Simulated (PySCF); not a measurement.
**Single-point calculation of W**

W (Im-3m, 1 atom in the cell), computed with Kohn-Sham DFT of a periodic cell in Gaussian orbitals, PBE, DZVP-MOLOPT-SR/GTH-PBE, no spin polarisation (PySCF 2.14.0).

The structure derives from an entry of the Crystallography Open Database. Its volume is 0.96 times that of the source entry. It belongs to a series of runs on one base structure; here: volume scaled by 0.96.

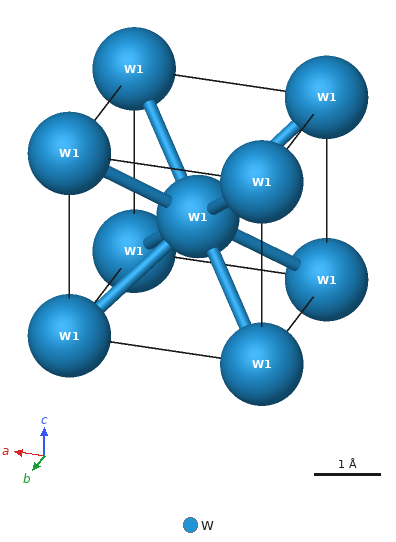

*The structure (ball-and-stick view of the cell 2 times as large as that of the calculation, set on its symmetry axes, seen at an oblique angle; atoms are numbered from 1 in the order of the input).*

Near neighbours in the crystal (not all of them lie inside the picture): W has 8 W at 2.70 Å.

**The input**
```python
import json
import numpy as np
from pyscf.pbc import gto, scf, dft, df
from pyscf.pbc.tools import pyscf_ase
from ase.io import read

atoms = read('POSCAR')
cell = pyscf_ase.cell_from_ase(atoms)
cell.basis = 'DZVP-MOLOPT-SR-GTH-q14'
cell.pseudo = 'GTH-PBE-q14'
cell.ke_cutoff = 93  # hartree
cell.exp_to_discard = 0.02
cell.precision = 1e-08
cell.max_memory = 5880  # MB
cell.verbose = 4
cell.build()

res = {}
kpts = cell.make_kpts([4, 4, 4])
mf = dft.KRKS(cell, kpts, xc='pbe')
mf = mf.multigrid_numint()
mf = mf.smearing(sigma=0.00183747, method='fermi')  # hartree
mf.conv_tol = 1e-07
mf.max_cycle = 60

atoms.calc = pyscf_ase.PySCF(method=mf)
print('ASE energy = %.8f eV' % atoms.get_potential_energy())
mf = atoms.calc.method_scan
res.update(converged=bool(mf.converged), e_tot=mf.e_tot, nelec=cell.nelectron, nao=cell.nao, mesh=list(map(int, cell.mesh)), a=cell.lattice_vectors().tolist(), coords=cell.atom_coords().tolist(),
           mo_energy=[np.real(x).tolist() for x in mf.mo_energy], mo_occ=[np.real(x).tolist() for x in mf.mo_occ])
res.update(e_free=mf.e_free, e_zero=mf.e_zero)
res.update(kpts=cell.get_scaled_kpts(kpts).tolist())
res['parts'] = {k: float(np.real(v)) for k, v in mf.scf_summary.items() if np.isscalar(v)}
json.dump(res, open('results.json', 'w'))
if not mf.converged:
    raise SystemExit('SCF not converged')

print('levels (eV)')
for i, kp in enumerate(res['kpts'][:40]):
    print('k %7.4f %7.4f %7.4f  ' % tuple(kp), ' '.join('%.3f' % (x * 27.211386) for x in res['mo_energy'][i][:12]))

# Mulliken populations
dm, s = np.asarray(mf.make_rdm1()), np.asarray(mf.get_ovlp())
sites = cell.aoslice_by_atom()[:, 2:]
tot = np.einsum('kij,kji->i', dm, s).real / len(kpts)
res['mulliken'] = [cell.atom_charge(i) - tot[a0:a1].sum() for i, (a0, a1) in enumerate(sites)]
print('Mulliken charges', np.round(res['mulliken'], 5))
res['done'] = True
json.dump(res, open('results.json', 'w'))
```

**File POSCAR**
```
W
1.0
   -1.5609593379      1.5609593379      1.5609593379
    1.5609593379     -1.5609593379      1.5609593379
    1.5609593379      1.5609593379     -1.5609593379
W
1
Direct
    0.0000000000      0.0000000000      0.0000000000
```

Hardware: 4 threads of Arm Neoverse V2, 24 GiB of memory available, shared host.

Launch command:
```bash
OMP_NUM_THREADS=4 python -u run.py > log
```

**Log**
```
Discarded 0 diffused primitive functions, 0 contracted functions

PySCF version 2.14.0

[INPUT] verbose = 4
[INPUT] num. atoms = 1
[INPUT] num. electrons = 14
[INPUT] charge = 0
[INPUT] spin (= nelec alpha-beta = 2S) = 0
[INPUT] symmetry False subgroup None
[INPUT] Mole.unit = angstrom
[INPUT] Symbol           X                Y                Z      unit          X                Y                Z       unit  Magmom
[INPUT]  1 W      0.000000000000   0.000000000000   0.000000000000 AA    0.000000000000   0.000000000000   0.000000000000 Bohr   0.0

nuclear repulsion = -60.4526771691187
number of shells = 4
number of NR pGTOs = 96
number of NR cGTOs = 26
basis = DZVP-MOLOPT-SR-GTH-q14
ecp = {}
lattice vectors  a1 [-2.949785640, 2.949785640, 2.949785640]
                 a2 [2.949785640, -2.949785640, 2.949785640]
                 a3 [2.949785640, 2.949785640, -2.949785640]
dimension = 3
low_dim_ft_type = None
Cell volume = 102.667
exp_to_discard = 0.02
rcut = 29.259041624848397 (nimgs = [8 8 8])
precision = 1e-08
pseudo = GTH-PBE-q14
ke_cutoff = 93
    = [25 25 25] mesh (15625 PWs)
Create scanner for <class 'pyscf.pbc.scf.smearing.SmearingKRKS'>
Set new lattice vectors
[[-1.56095934  1.56095934  1.56095934]
 [ 1.56095934 -1.56095934  1.56095934]
 [ 1.56095934  1.56095934 -1.56095934]]
New geometry
   1 W      0.000000000000   0.000000000000   0.000000000000 AA    0.000000000000   0.000000000000   0.000000000000 Bohr
Discarded 0 diffused primitive functions, 0 contracted functions

******** <class 'pyscf.scf.hf.SmearingKRKS_Scanner'> ********
method = SmearingKRKS_Scanner
initial guess = minao
damping factor = 0
level_shift factor = 0
DIIS = <class 'pyscf.scf.diis.CDIIS'>
diis_start_cycle = 1
diis_space = 8
diis_damp = 0
SCF conv_tol = 1e-07
SCF conv_tol_grad = None
SCF max_cycles = 60
direct_scf = True
direct_scf_tol = 1e-13

******** PBC SCF flags ********
N kpts = 64
Exchange divergence treatment (exxdiv) = ewald
    madelung (= occupied orbital energy shift) = 0.1542160131865273
    Total energy shift due to Ewald probe charge = -1/2 * Nelec*madelung = -1.07951209231
Smearing method = fermi
DF object = <pyscf.pbc.df.fft.FFTDF object>
XC functionals = pbe
small_rho_cutoff = 0
Uniform grid, mesh = [25 25 25]
Set gradient conv threshold to 0.000316228
nelec by numeric integration = 14.000005559610692
init E= -67.8905580865873
    sigma = 0.00183747  Optimized mu = 0.920462122932  entropy = 0.103756563719
nelec by numeric integration = 13.999999999999963
    Total E(T) = -68.1955685857906  Free energy = -68.1957592353637  E0 = -68.1956639105771
cycle= 1 E= -68.1955685857906  delta_E= -0.305  |g|= 2.68  |ddm|= 31.4
    sigma = 0.00183747  Optimized mu = 0.837502315134  entropy = 0.00249821359218
nelec by numeric integration = 14.000000000000016
    Total E(T) = -68.2250756278011  Free energy = -68.2250802181936  E0 = -68.2250779229974
cycle= 2 E= -68.2250756278011  delta_E= -0.0295  |g|= 1.56  |ddm|= 21.8
    sigma = 0.00183747  Optimized mu = 0.865720203584  entropy = 0.00723995030644
nelec by numeric integration = 13.999999999999995
    Total E(T) = -68.2418645902513  Free energy = -68.2418778934428  E0 = -68.2418712418471
cycle= 3 E= -68.2418645902513  delta_E= -0.0168  |g|= 0.00459  |ddm|= 7.83
    sigma = 0.00183747  Optimized mu = 0.865525835799  entropy = 0.00726225378495
nelec by numeric integration = 13.999999999999998
    Total E(T) = -68.2418646578262  Free energy = -68.2418780019996  E0 = -68.2418713299129
cycle= 4 E= -68.2418646578262  delta_E= -6.76e-08  |g|= 0.000774  |ddm|= 0.0368
    sigma = 0.00183747  Optimized mu = 0.865507681296  entropy = 0.00725564308194
nelec by numeric integration = 13.999999999999998
    Total E(T) = -68.2418646746467  Free energy = -68.2418780066732  E0 = -68.2418713406599
cycle= 5 E= -68.2418646746467  delta_E= -1.68e-08  |g|= 1.35e-06  |ddm|= 0.00455
    sigma = 0.00183747  Optimized mu = 0.865507710535  entropy = 0.00725560890284
```

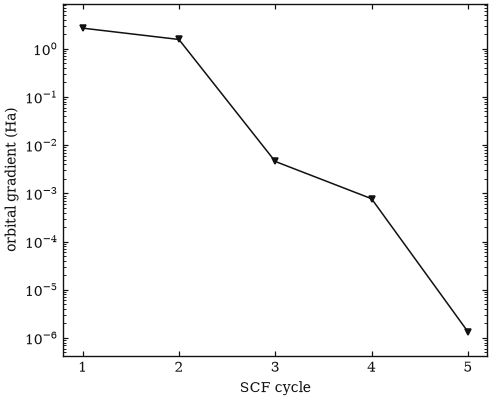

*Convergence of the self-consistent field: orbital gradient against the SCF cycle.*

The residual falls at every step.

```
nelec by numeric integration = 14.000000000000002
    Total E(T) = -68.2418646747093  Free energy = -68.241878006673  E0 = -68.2418713406911
Extra cycle  E= -68.2418646747093  delta_E= -6.26e-11  |g|= 7.09e-07  |ddm|= 1.54e-05
converged SCF energy = -68.2418646747093
ASE energy = -1856.95572239 eV
levels (eV)
k  0.0000  0.0000  0.0000   -50.125 -14.138 -14.138 -14.138 13.875 22.520 22.520 22.520 26.251 26.251 39.491 39.491
k  0.0000 -0.0000  0.2500   -50.043 -14.907 -14.381 -14.142 16.388 21.097 21.811 25.417 25.550 26.399 40.101 41.390
k  0.0000 -0.0000  0.5000   -49.960 -15.615 -14.615 -14.148 17.195 20.018 24.526 26.129 27.174 30.386 35.601 36.488
k -0.0000  0.0000  0.7500   -50.043 -14.907 -14.381 -14.142 16.388 21.097 21.811 25.417 25.550 26.399 40.101 41.390
k  0.0000  0.2500 -0.0000   -50.043 -14.907 -14.381 -14.142 16.388 21.097 21.811 25.417 25.550 26.399 40.101 41.390
k  0.0000  0.2500  0.2500   -49.960 -15.351 -14.766 -14.295 18.722 20.341 21.477 25.733 27.138 31.214 35.386 39.225
k -0.0000  0.2500  0.5000   -49.960 -15.351 -14.767 -14.295 18.722 20.341 21.477 25.733 27.138 31.214 35.386 39.225
k  0.0000  0.2500  0.7500   -50.043 -14.907 -14.381 -14.142 16.388 21.097 21.811 25.417 25.550 26.399 40.101 41.390
k  0.0000  0.5000 -0.0000   -49.960 -15.615 -14.615 -14.148 17.195 20.018 24.526 26.129 27.174 30.386 35.601 36.488
k  0.0000  0.5000  0.2500   -49.960 -15.351 -14.767 -14.295 18.722 20.341 21.477 25.733 27.138 31.214 35.386 39.225
k  0.0000  0.5000  0.5000   -49.960 -15.615 -14.615 -14.148 17.195 20.018 24.526 26.129 27.174 30.386 35.601 36.488
k  0.0000  0.5000  0.7500   -49.960 -15.351 -14.767 -14.295 18.722 20.341 21.477 25.733 27.138 31.214 35.386 39.225
k -0.0000  0.7500  0.0000   -50.043 -14.907 -14.381 -14.142 16.388 21.097 21.811 25.417 25.550 26.399 40.101 41.390
k -0.0000  0.7500  0.2500   -50.043 -14.907 -14.381 -14.142 16.388 21.097 21.811 25.417 25.550 26.399 40.101 41.390
k  0.0000  0.7500  0.5000   -49.960 -15.351 -14.767 -14.295 18.722 20.341 21.477 25.733 27.138 31.214 35.386 39.225
k -0.0000  0.7500  0.7500   -49.960 -15.351 -14.766 -14.295 18.722 20.341 21.477 25.733 27.138 31.214 35.386 39.225
k  0.2500  0.0000  0.0000   -50.043 -14.907 -14.381 -14.142 16.388 21.097 21.811 25.417 25.550 26.399 40.101 41.390
k  0.2500  0.0000  0.2500   -49.960 -15.351 -14.766 -14.295 18.722 20.341 21.477 25.733 27.138 31.214 35.386 39.225
k  0.2500  0.0000  0.5000   -49.960 -15.351 -14.767 -14.295 18.722 20.341 21.477 25.733 27.138 31.214 35.386 39.225
k  0.2500  0.0000  0.7500   -50.043 -14.907 -14.381 -14.142 16.388 21.097 21.811 25.417 25.550 26.399 40.101 41.390
k  0.2500  0.2500 -0.0000   -49.960 -15.351 -14.766 -14.295 18.722 20.341 21.477 25.733 27.138 31.214 35.386 39.225
k  0.2500  0.2500  0.2500   -49.948 -14.887 -14.887 -14.887 20.692 20.692 20.692 27.334 27.334 31.851 36.679 36.679
k  0.2500  0.2500  0.5000   -49.960 -15.351 -14.766 -14.295 18.722 20.341 21.477 25.733 27.138 31.214 35.386 39.225
k  0.2500  0.2500  0.7500   -49.971 -14.935 -14.644 -14.644 18.454 20.702 23.216 23.216 25.202 27.550 41.740 44.808
k  0.2500  0.5000  0.0000   -49.960 -15.351 -14.767 -14.295 18.722 20.341 21.477 25.733 27.138 31.214 35.386 39.225
k  0.2500  0.5000  0.2500   -49.960 -15.351 -14.766 -14.295 18.722 20.341 21.477 25.733 27.138 31.214 35.386 39.225
k  0.2500  0.5000  0.5000   -49.899 -15.395 -14.897 -14.673 18.641 19.868 23.046 23.886 29.837 31.514 34.675 38.401
k  0.2500  0.5000  0.7500   -49.899 -15.395 -14.897 -14.673 18.641 19.868 23.046 23.886 29.837 31.514 34.675 38.401
k  0.2500  0.7500 -0.0000   -50.043 -14.907 -14.381 -14.142 16.388 21.097 21.811 25.417 25.550 26.399 40.101 41.390
k  0.2500  0.7500  0.2500   -49.971 -14.935 -14.644 -14.644 18.454 20.702 23.216 23.216 25.202 27.550 41.740 44.808
k  0.2500  0.7500  0.5000   -49.899 -15.395 -14.897 -14.673 18.641 19.868 23.046 23.886 29.837 31.514 34.675 38.401
k  0.2500  0.7500  0.7500   -49.971 -14.935 -14.644 -14.644 18.454 20.702 23.216 23.216 25.202 27.550 41.740 44.808
k  0.5000  0.0000  0.0000   -49.960 -15.615 -14.615 -14.148 17.195 20.018 24.526 26.129 27.174 30.386 35.601 36.488
k  0.5000  0.0000  0.2500   -49.960 -15.351 -14.767 -14.295 18.722 20.341 21.477 25.733 27.138 31.214 35.386 39.225
k  0.5000  0.0000  0.5000   -49.960 -15.615 -14.615 -14.148 17.195 20.018 24.526 26.129 27.174 30.386 35.601 36.488
k  0.5000  0.0000  0.7500   -49.960 -15.351 -14.767 -14.295 18.722 20.341 21.477 25.733 27.138 31.214 35.386 39.225
k  0.5000  0.2500  0.0000   -49.960 -15.351 -14.767 -14.295 18.722 20.341 21.477 25.733 27.138 31.214 35.386 39.225
k  0.5000  0.2500  0.2500   -49.960 -15.351 -14.766 -14.295 18.722 20.341 21.477 25.733 27.138 31.214 35.386 39.225
k  0.5000  0.2500  0.5000   -49.899 -15.395 -14.897 -14.673 18.641 19.868 23.046 23.886 29.837 31.514 34.675 38.401
k  0.5000  0.2500  0.7500   -49.899 -15.395 -14.897 -14.673 18.641 19.868 23.046 23.886 29.837 31.514 34.675 38.401
Mulliken charges [-0.]
```

**Key numbers**

| quantity | value |
| --- | --- |
| outcome | converged |
| space group (tolerance 0.01 Å) | Im-3m (229) |
| electrons treated | 14 |
| free energy | −1856.9561 eV |
| total energy | −1856.9557 eV |
| Fermi energy | 23.552 eV |
| gap on the k-point mesh | none (metallic) |
| wall time | 27 s (CPU time 97 s) |
| peak memory | 0.54 GiB |

**Remarks**

Points of doubt noted for this run: coarse mesh. Spin–orbit coupling is left out, which matters for W. The k-point mesh is coarse for a cell of this size, so the results may not be converged.
